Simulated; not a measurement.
**SrHfN₂: band-structure calculation (part 2 of 2)**

SrHfN₂ (P4/nmm, 8 atoms in the cell); DFT, PBE0, plane waves, PAW, no spin polarisation; cutoff 420 eV, 4×4×2 k-mesh, fixed occupations. The structure derives from a Materials Project entry. The geometry comes from this level: r2SCAN.

Geometry of the input (Å; fractional positions):
```
4.0273  0.0000  0.0000
0.0000  4.0273  0.0000
0.0000  0.0000  8.2160
Sr 0.0000  0.5000  0.1426
Sr 0.5000  0.0000  0.8574
Hf 0.0000  0.5000  0.5928
Hf 0.5000  0.0000  0.4072
N  0.0000  0.0000  0.5000
N  0.5000  0.5000  0.5000
N  0.0000  0.5000  0.8350
N  0.5000  0.0000  0.1650
```

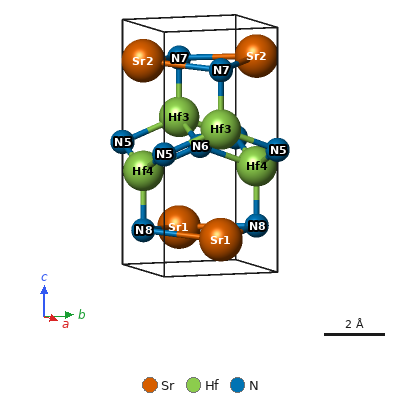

*The structure (ball-and-stick view of the cell of the calculation, seen slightly off an axis; atoms are numbered from 1 in the order of the input). An atom can appear more than once, as a periodic image.*

Output, continued:
```
SCF iter   1: F=—  HF=-40078.828154 eV  |F-HF|=—  |Δ(HF+E_count)|=         —  Δρ=9.27e-5  dr2=8.98e-6  ethr=9.75e-6  ⟨swp⟩=2.1  Hψ=1381  notcnv=0
preconditioner: auto → none  [insulator: Δε(μ)=3.302 eV  Ē_g=15.987 eV  n_scr=38 (ndim 8)  ℏωp=27.3 eV  f_vac=0.018]
SCF iter   2: F=—  HF=-40078.828161 eV  |F-HF|=—  |Δ(HF+E_count)|=   7.24e-6  Δρ=4.54e-5  dr2=2.33e-6  ethr=9.04e-9  ⟨swp⟩=5.2  Hψ=2189  notcnv=0
SCF iter   3: F=—  HF=-40078.828160 eV  |F-HF|=—  |Δ(HF+E_count)|=   4.47e-7  Δρ=1.89e-5  dr2=2.26e-7  ethr=2.28e-9  ⟨swp⟩=3.1  Hψ=1512  notcnv=0
SCF iter   4: F=—  HF=-40078.828161 eV  |F-HF|=—  |Δ(HF+E_count)|=   8.03e-7  Δρ=8.66e-6  dr2=1.95e-7  ethr=1.48e-10  ⟨swp⟩=5.7  Hψ=2149  notcnv=0
SCF iter   5: F=—  HF=-40078.828161 eV  |F-HF|=—  |Δ(HF+E_count)|=   4.38e-8  Δρ=1.01e-6  dr2=3.22e-9  ethr=1.48e-10  ⟨swp⟩=3.9  Hψ=1558  notcnv=0
SCF iter   6: F=-40078.828161 eV  HF=-40078.828161 eV  |F-HF|=2.57e-9  |Δ(HF+E_count)|=   1.84e-8  Δρ=1.24e-6  dr2=3.19e-9  ethr=2.36e-12 (applied; sched 1.44e-12)  ⟨swp⟩=6.1  Hψ=2337  notcnv=0  defer=6
SCF 3 converged in 6 iterations: F = -40078.828161 eV  dr2 = 3.19e-9
  Residual-converged pass: ⟨swp⟩=2.8  Hψ=1351  notcnv=0  max |occ|·‖R‖ = 8.6e-7 eV (tolerance 8.9e-7 eV)  dr2=3.19e-9  dr2_onsite=9.87e-11  max |Δocc| = 0.0e0
hybrid outer 2: dexx = +5.998e-6 eV, tail = 5.88e-7 eV, Δε = 7.95e-3 eV (about 4.41e-4 eV left of the loop's levels), ΔF = 2.15e-2 eV/Å (tail 5.59e-3)
Frozen-core exchange: fock
SCF iter   1: F=—  HF=-40078.828162 eV  |F-HF|=—  |Δ(HF+E_count)|=         —  Δρ=4.55e-6  dr2=2.27e-8  ethr=3.20e-9  ⟨swp⟩=4.0  Hψ=1450  notcnv=0
preconditioner: auto → none  [insulator: Δε(μ)=3.304 eV  Ē_g=15.988 eV  n_scr=38 (ndim 8)  ℏωp=27.3 eV  f_vac=0.018]
SCF iter   2: F=-40078.828162 eV  HF=-40078.828162 eV  |F-HF|=7.57e-10  |Δ(HF+E_count)|=   3.00e-9  Δρ=1.66e-6  dr2=2.39e-9  ethr=2.28e-11  ⟨swp⟩=4.5  Hψ=1947  notcnv=0
SCF 4 converged in 2 iterations: F = -40078.828162 eV  dr2 = 2.39e-9
  Residual-converged pass: ⟨swp⟩=3.0  Hψ=1693  notcnv=0  max |occ|·‖R‖ = 1.1e-6 eV (tolerance 1.2e-6 eV)  dr2=2.43e-9  dr2_onsite=4.27e-10  max |Δocc| = 0.0e0
hybrid outer 3: dexx = +6.183e-9 eV, tail = 6.25e-9 eV, Δε = 1.56e-4 eV (about 3.48e-5 eV left of the loop's levels), ΔF = 4.66e-4 eV/Å (tail 5.70e-4)
the search or the solves at the SCF's close seem to have found levels that the self-consistency loop had missed (the run counts 2). By its estimate they hold under 1e-12 electrons; where the run keeps them, the occupations were computed again with them
NSCF: frozen V_eff on 6 k-points
hybrid SCF converged: 3 outer / 17 inner (+5 warm-up), last move |dexx| = 6.18e-9 eV, tail = 6.25e-9 eV
Stability not checked: this state was not tested for a lower state beside it, because the functional holds exact exchange (a hybrid, or Hartree-Fock), whose exchange loop this test does not read (fock_operator; see scf.lower_state_search)
Free energy (F): -40078.828162 eV
Frozen-core exchange: fock
Harris-Foulkes:  -40078.828162 eV  (|F-HF|=7.57e-10)
Internal energy: -40078.828162 eV  (E = F + TS)
E sigma→0 (E₀):  -40078.828162 eV
Fermi energy:    10.816036 eV
--- Per-component energies (eV) ---
  E_band       = -523.849546
  E_kinetic    = 1855.042701
  E_local      = -18762.736748  (includes V_loc(G=0)·N_el)
  E_nonlocal   = -1932.674651
  E_hartree    = 8502.339998
  E_xc         = -914.888077
  E_vxc        = -898.483906  (∫ρ·V_xc dr)
  E_exx        = -369.332450  (= α·E_x^exact, valence–valence)
  E_paw        = -19633.977496  (= ΣΔE_a)
  E_vpaw       = 2948.987809  (= ΣTr[D̂ρ^β])
  E_aug_tail   = 0.000365  (compensation charges beyond the density's cutoff)
  E_ewald      = -8824.025741
  E_core_change = 1.423938  (= ΣΔE_core)
  E_smearing   = -0.000000  (= −TS)
  E_closure    = -0.000000  (closes the sum)
  Σ components = -40078.828162   (vs F -40078.828162, Δ=7.28e-12)
--- Forces (eV/Å), atoms counted from 1 ---
  atom   1  Sr     0.00000000     0.00000000    -0.09034206
  atom   2  Sr     0.00000000     0.00000000     0.09034206
  atom   3  Hf    -0.00000000     0.00000000     0.15671664
  atom   4  Hf    -0.00000000     0.00000000    -0.15671664
  atom   5  N      0.00000000     0.00000000     0.00000000
  atom   6  N      0.00000000     0.00000000    -0.00000000
  atom   7  N      0.00000000     0.00000000    -0.02274348
  atom   8  N      0.00000000     0.00000000     0.02274348
  max |Σ_I F_I| component: 2.78e-17 eV/Å
--- Stress (GPa, compression-positive) ---
       -0.050263       0.000000       0.000000
        0.000000      -0.050263       0.000000
        0.000000       0.000000       0.297229
  P = ⅓ Tr σ = 0.0656 GPa (0.656 kbar)
--- Band table (eV; the first three rows and the last of 12) ---
  k-point 0: bands = ["-52.7338", "-52.6893", "-25.4799", "-25.4089", "-20.3730", "-20.3730", "-20.3352", "-20.1381", "-20.0327", "-20.0327", "-6.6332", "-6.3239", "-6.2312", "-6.2312", "-6.0256", "-6.0256", "-5.1059", "-4.2500", "-2.7232", "-2.6254", "-2.6254", "-2.6040", "-2.5990", "-2.5926", "-2.5926", "-2.5760", "-2.5760", "-2.5706", "-2.5669", "-2.5632", "-2.5632", "-2.3464", "-1.8699", "-1.7565", "5.9499", "6.7406", "6.7406", "7.6854", "9.1058", "9.1058", "9.1302", "9.3630", "10.4212", "10.4212", "10.8160", "10.8160", "14.1199", "14.8597", "14.8684", "17.0964", "17.1218", "17.1218"]
  k-point 1: bands = ["-52.7339", "-52.6893", "-25.4804", "-25.4084", "-20.3730", "-20.3730", "-20.3355", "-20.1376", "-20.0326", "-20.0326", "-6.6000", "-6.4338", "-6.2319", "-6.2319", "-6.0248", "-6.0248", "-4.9920", "-4.2500", "-2.7470", "-2.6254", "-2.6254", "-2.6191", "-2.6040", "-2.5926", "-2.5926", "-2.5759", "-2.5759", "-2.5706", "-2.5669", "-2.5632", "-2.5632", "-2.3464", "-1.8778", "-1.7117", "5.8708", "6.7449", "6.7449", "7.6805", "9.1046", "9.1639", "9.1639", "9.1782", "10.3634", "10.3634", "10.7631", "10.7631", "14.1269", "15.1668", "15.8698", "16.0980", "16.5415", "17.0223"]
  k-point 2: bands = ["-52.7268", "-52.6953", "-25.4630", "-25.4127", "-20.4411", "-20.3901", "-20.3204", "-20.1024", "-20.0794", "-20.0547", "-6.6408", "-6.5778", "-6.1858", "-6.1827", "-6.1458", "-6.0363", "-4.6586", "-4.0495", "-2.7067", "-2.6688", "-2.6169", "-2.5985", "-2.5949", "-2.5896", "-2.5883", "-2.5747", "-2.5714", "-2.5704", "-2.5702", "-2.5652", "-2.5273", "-2.3535", "-1.6560", "-1.5955", "6.0306", "6.7736", "7.0311", "7.1132", "8.2115", "8.8876", "9.3367", "9.3661", "9.5239", "9.8354", "10.0543", "10.1362", "15.7824", "15.9435", "16.0745", "16.4129", "16.6110", "17.0145"]
  k-point 11: bands = ["-52.7092", "-52.7092", "-25.4185", "-25.4185", "-20.6014", "-20.6014", "-20.2223", "-20.2223", "-20.0126", "-20.0126", "-6.4919", "-6.4919", "-6.4161", "-6.4161", "-6.1796", "-6.1796", "-3.3857", "-3.3857", "-2.7622", "-2.7622", "-2.6002", "-2.6002", "-2.5965", "-2.5965", "-2.5884", "-2.5884", "-2.5858", "-2.5858", "-2.5662", "-2.5662", "-2.2961", "-2.2961", "-1.7141", "-1.7141", "5.0940", "5.0940", "8.0930", "8.0930", "8.1187", "8.1187", "9.3658", "9.3658", "9.4317", "9.4317", "10.1778", "10.1778", "15.2818", "15.2818", "15.5702", "15.5702", "17.2432", "17.2432"]
```

File bands.tsv:
```
# k_distance	band_0	band_1	band_2	band_3	band_4	band_5	band_6	band_7	band_8	band_9	band_10	band_11	band_12	band_13	band_14	band_15	band_16	band_17	band_18	band_19	band_20	band_21	band_22	band_23	band_24	band_25	band_26	band_27	band_28	band_29	band_30	band_31	band_32	band_33	band_34	band_35	band_36	band_37	band_38	band_39	band_40	band_41	band_42	band_43	band_44	band_45	band_46	band_47	band_48	band_49	band_50	band_51
# fermi_ev = 10.816036
# lock_threshold_ev = 1e-6
# [0, 0, 0] at k_distance = 0.000000
# [0, 0.5, 0] at k_distance = 0.780068
# [0.5, 0.5, 0] at k_distance = 1.560136
# [0, 0, 0.5] at k_distance = 2.727706
# [0, 0.5, 0.5] at k_distance = 3.507774
# [0.5, 0.5, 0.5] at k_distance = 4.287842
# levels_relative_to = fermi_ev
# free_energy_ev = -40078.828162
# largest_residual_norms_ev = 9.473e-5 1.003e-4 2.458e-4 2.470e-4 4.439e-4 4.443e-4 3.487e-4 3.493e-4 3.238e-4 3.217e-4 2.821e-4 2.834e-4 2.620e-4 2.753e-4 2.482e-4 2.483e-4 1.186e-3 1.187e-3 1.954e-3 1.955e-3 2.800e-3 2.801e-3 2.022e-3 2.022e-3 2.610e-3 2.611e-3 1.942e-3 1.590e-3 2.035e-3 2.035e-3 2.065e-3 2.375e-3 8.940e-4 8.961e-4 1.570e-3 1.571e-3 9.812e-4 1.006e-3 1.340e-3 1.347e-3 1.661e-3 1.678e-3 1.433e-3 1.434e-3 1.485e-3 1.484e-3 2.617e-3 1.487e-3 1.115e-3 1.838e-3 1.066e-3 1.058e-3
0.000000	-63.549885	-63.505311	-36.295926	-36.224922	-31.189059	-31.189059	-31.151260	-30.954149	-30.848755	-30.848755	-17.449252	-17.139949	-17.047227	-17.047227	-16.841676	-16.841676	-15.921953	-15.065997	-13.539195	-13.441403	-13.441403	-13.419989	-13.415077	-13.408632	-13.408632	-13.392052	-13.392052	-13.386663	-13.382945	-13.379197	-13.379197	-13.162477	-12.685940	-12.572553	-4.866091	-4.075473	-4.075473	-3.130660	-1.710246	-1.710246	-1.685828	-1.453022	-0.394886	-0.394886	0.000000	0.000000	3.303902	4.043640	4.052353	6.280336	6.305794	6.305794
0.780068	-63.526473	-63.526473	-36.247259	-36.247259	-31.289877	-31.289877	-31.013409	-31.013409	-30.889393	-30.889393	-17.556048	-17.556048	-16.993785	-16.993785	-16.906511	-16.906511	-14.843976	-14.843976	-13.512435	-13.512435	-13.419333	-13.419333	-13.399428	-13.399428	-13.398111	-13.398111	-13.393468	-13.393468	-13.386877	-13.386877	-13.254713	-13.254713	-12.254863	-12.254863	-3.938774	-3.938774	-3.665060	-3.665060	-3.425485	-3.425485	-1.907035	-1.907035	-1.376141	-1.376141	-1.097274	-1.097274	4.821446	4.821446	6.014553	6.014553	6.327352	6.327352
1.560136	-63.525270	-63.525270	-36.234506	-36.234506	-31.417474	-31.417474	-31.038640	-31.038640	-30.828722	-30.828722	-17.307457	-17.307457	-17.221214	-17.221214	-16.996630	-16.996630	-14.202032	-14.202032	-13.580253	-13.580253	-13.416241	-13.416241	-13.412571	-13.412571	-13.404443	-13.404443	-13.403434	-13.403434	-13.382189	-13.382189	-13.112273	-13.112273	-12.570727	-12.570727	-5.635514	-5.635514	-2.777892	-2.777892	-2.723194	-2.723194	-1.406881	-1.406881	-1.331963	-1.331963	-0.320707	-0.320707	3.951949	3.951949	3.967053	3.967053	7.227773	7.227773
2.727706	-63.549900	-63.505312	-36.296395	-36.224457	-31.189058	-31.189058	-31.151512	-30.953641	-30.848668	-30.848668	-17.416000	-17.249792	-17.047942	-17.047942	-16.840796	-16.840796	-15.808026	-15.066047	-13.562989	-13.441432	-13.441432	-13.435172	-13.419987	-13.408623	-13.408623	-13.391979	-13.391979	-13.386668	-13.382947	-13.379286	-13.379286	-13.162466	-12.693840	-12.527755	-4.945282	-4.071134	-4.071134	-3.135565	-1.711432	-1.652144	-1.652144	-1.637847	-0.452667	-0.452667	-0.052975	-0.052975	3.310909	4.350797	5.053769	5.281978	5.725467	6.206302
3.507774	-63.526486	-63.526486	-36.247272	-36.247272	-31.289631	-31.289631	-31.013363	-31.013363	-30.889436	-30.889436	-17.577057	-17.577057	-16.977443	-16.977443	-16.906454	-16.906454	-14.838094	-14.838094	-13.512446	-13.512446	-13.419343	-13.419343	-13.399434	-13.399434	-13.398378	-13.398378	-13.393507	-13.393507	-13.386889	-13.386889	-13.258888	-13.258888	-12.228698	-12.228698	-4.064565	-4.064565	-3.646584	-3.646584	-3.320504	-3.320504	-2.031000	-2.031000	-1.430766	-1.430766	-1.140663	-1.140663	5.071253	5.071253	6.497515	6.497515	6.822605	6.822605
4.287842	-63.525261	-63.525261	-36.234514	-36.234514	-31.417448	-31.417448	-31.038360	-31.038360	-30.828647	-30.828647	-17.307970	-17.307970	-17.232117	-17.232117	-16.995652	-16.995652	-14.201763	-14.201763	-13.578282	-13.578282	-13.416242	-13.416242	-13.412519	-13.412519	-13.404437	-13.404437	-13.401795	-13.401795	-13.382281	-13.382281	-13.112168	-13.112168	-12.530119	-12.530119	-5.722014	-5.722014	-2.723081	-2.723081	-2.697317	-2.697317	-1.450282	-1.450282	-1.384365	-1.384365	-0.638206	-0.638206	4.465767	4.465767	4.754174	4.754174	6.427119	6.427119
```

Key numbers:

```tsv
quantity	value
outcome	converged
space group (tolerance 0.01 Å)	P4/nmm (129)
electrons treated	92
free energy	−40078.8282 eV
Fermi energy	10.816 eV
gap on the k-point mesh	3.30 eV
pressure	0.07 GPa
largest force (length of the vector)	0.157 eV/Å
hardware	4 threads of Intel Xeon (Sapphire Rapids), 192 GiB of memory available, shared host
wall time	66 s (CPU time 3.8 min)
peak memory	2 GiB
```

Notes:

The program warns: the exchange loop's threshold is looser than advised for the stress; the SCF threshold is looser than advised for the printed stress. Spin–orbit coupling is left out, which matters for Hf.
